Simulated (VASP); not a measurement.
## Energy of NaInO₂ along an even scaling of the cell

System: NaInO₂ (R-3m, 4 atoms in the cell).
Method: Kohn-Sham DFT of a periodic cell, PBE, VASP PAW PBE potentials, recommended, no spin polarisation (VASP 6.6.1).

The 7 runs differ only in the geometry, by an even scaling of the cell at fixed fractional positions. The structure derives from a Materials Project entry.

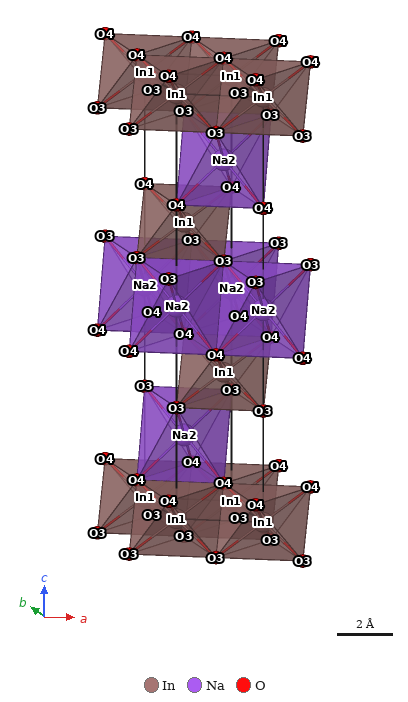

Figure 1. The structure of run 4 (polyhedral view of the cell 3 times as large as that of the calculation, set on its symmetry axes, seen slightly off an axis; polyhedra are completed across the faces of the cell; atoms are numbered from 1 in the order of the input).

### INCAR of run 4
```
SYSTEM = NaInO2
ALGO = Normal ; EDIFF = 1E-7
ENCUT = 520 ; GGA = PE
ISIF = 2 ; ISMEAR = -1
LASPH = .True. ; LCHARG = .True.
LELF = .True. ; LREAL = .False.
LVHAR = .True. ; LWAVE = .False.
NBANDS = 24 ; NELM = 100
PREC = Accurate ; SIGMA = 0.05
```

### KPOINTS of run 4
```
k-points
0
Gamma
  10 10 10
  0 0 0
```

### POSCAR of run 4
```
NaInO2
1.0
    1.6228770502      0.9369685018      5.4261265809
   -1.6228770502      0.9369685018      5.4261265809
    0.0000000000     -1.8739370036      5.4261265809
In Na O
1 1 2
Direct
    0.0000000000      0.0000000000      0.0000000000
    0.5000000000      0.5000000000      0.5000000000
    0.2615548700      0.2615548700      0.2615548700
    0.7384451300      0.7384451300      0.7384451300
```

Command:
```bash
cat potpaw_PBE.64/In_d/POTCAR potpaw_PBE.64/Na_pv/POTCAR potpaw_PBE.64/O/POTCAR > POTCAR
mpirun -np 1 vasp_std > vasp.out
```

Run 3 has the same physical settings and fractional positions; its lattice vectors (Å) are:
```
   1.611985    0.930680    5.389709
  -1.611985    0.930680    5.389709
   0.000000   -1.861360    5.389709
```

### Results, with one run withheld

| run | volume per atom (Å³) | free energy per atom, from the lowest run given (meV) | pressure (GPa) | gap on the mesh (eV) |
| --- | --- | --- | --- | --- |
| 1 | 11.634 | 56.03 | 15.35 | 2.43 |
| 2 | 11.881 | 34.96 | 11.62 | 2.32 |
| 3 | 12.129 | ? | ? | ? |
| 4 | 12.376 | 8.68 | 5.28 | 2.11 |
| 5 | 12.624 | 2.37 | 2.59 | 2.01 |
| 6 | 12.871 | 0.00 | 0.18 | 1.92 |
| 7 | 13.119 | 1.16 | −1.98 | 1.83 |

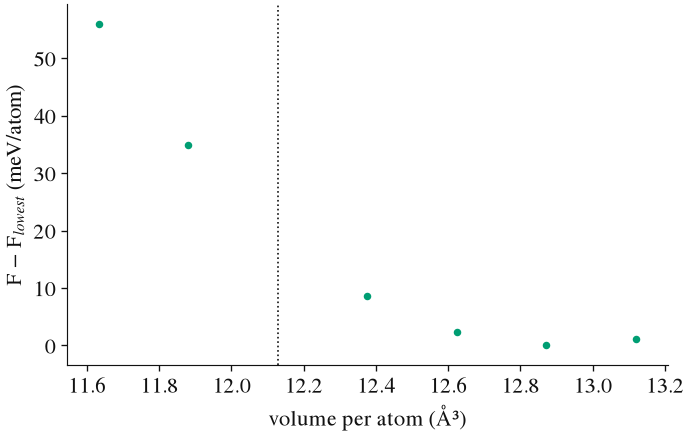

Figure 2. Free energy per atom of the runs given; the dotted line marks run 3.

Estimate the energy of run 3 from the others.

A cubic polynomial in V^(−2/3) (the Birch–Murnaghan form), fitted to the 6 runs given, misses them by at most 0.01 meV per atom. With x = V^(−2/3) − 0.18667 Å⁻², it reads F = 7.909 + 3221.9 x + 3.3026e+05 x² + 7.237e+05 x³ (meV per atom). At run 3 it gives 19.34 meV per atom, and the run itself gives 19.37. The slope of the fit gives a pressure −dF/dV of 8.44 GPa there, and the run prints 8.27 GPa. The two needn't agree exactly: the fit is approximate, and the printed stress carries an error of its own. The fit has its minimum at 12.910 Å³ per atom, where V d²F/dV² gives 116 GPa. Cell shape and fractional positions are held, so this is the stiffness under even scaling; the relaxed bulk modulus wasn't computed. The gap on the mesh goes, without turning, from 2.43 eV in run 1 to 1.83 eV in run 7; run 3 has 2.21 eV. These are gaps of this functional on this mesh, which can miss the band edges; they aren't the measured gap.

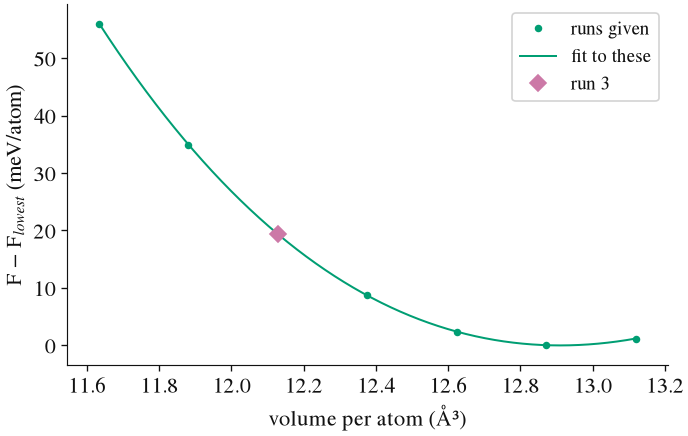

Figure 3. The fit and the withheld run.

### OSZICAR and lines of OUTCAR (run 3)
```
N       E                     dE             d eps       ncg     rms          rms(c)
DAV:   1     0.328297630152E+03    0.32830E+03   -0.15897E+04  5792   0.185E+03
DAV:   2     0.102955647626E+02   -0.31800E+03   -0.29369E+03  6104   0.472E+02
DAV:   3    -0.227619298156E+02   -0.33057E+02   -0.32496E+02  6832   0.149E+02
DAV:   4    -0.237792649736E+02   -0.10173E+01   -0.10166E+01  6144   0.277E+01
DAV:   5    -0.238211627003E+02   -0.41898E-01   -0.41896E-01  8160   0.533E+00    0.125E+01
DAV:   6    -0.203073252927E+02    0.35138E+01   -0.91010E+00  8360   0.510E+01    0.854E+00
DAV:   7    -0.202957295884E+02    0.11596E-01   -0.83611E-01  5960   0.765E+00    0.242E+00
DAV:   8    -0.202745876740E+02    0.21142E-01   -0.62298E-02  6512   0.208E+00    0.998E-01
DAV:   9    -0.202697623709E+02    0.48253E-02   -0.14926E-02  7680   0.178E+00    0.161E-01
DAV:  10    -0.202703328691E+02   -0.57050E-03   -0.30074E-03  8240   0.660E-01    0.120E-01
DAV:  11    -0.202703792530E+02   -0.46384E-04   -0.34361E-04  8304   0.199E-01    0.228E-02
DAV:  12    -0.202703826431E+02   -0.33901E-05   -0.17719E-05  8248   0.566E-02    0.101E-02
DAV:  13    -0.202703838221E+02   -0.11790E-05   -0.29068E-06  6016   0.140E-02    0.171E-03
DAV:  14    -0.202703837283E+02    0.93810E-07   -0.17105E-07  6800   0.345E-03
   1 F= -.20270384E+02 E0= -.20270384E+02  d E =-.667135E-10
[... from OUTCAR:]
  free energy    TOTEN  =       -20.27038373 eV
  energy without entropy =      -20.27038373  energy(sigma->0) =      -20.27038373
 E-fermi :   5.2436     XC(G=0): -10.7956     alpha+bet :-13.6497
  free  energy   TOTEN  =       -20.2703837283 eV
  energy  without entropy=      -20.2703837282  energy(sigma->0) =      -20.27038373
```

Wall time of the runs with 4 atoms in the input: PBE equation of state (6 runs), 2.8 to 5.1 min each; PBE single point, 4.4 min. They ran on one MPI rank of Intel Xeon 6975P-C (Granite Rapids). Each time covers all that its run computed. The hosts were shared with other jobs.
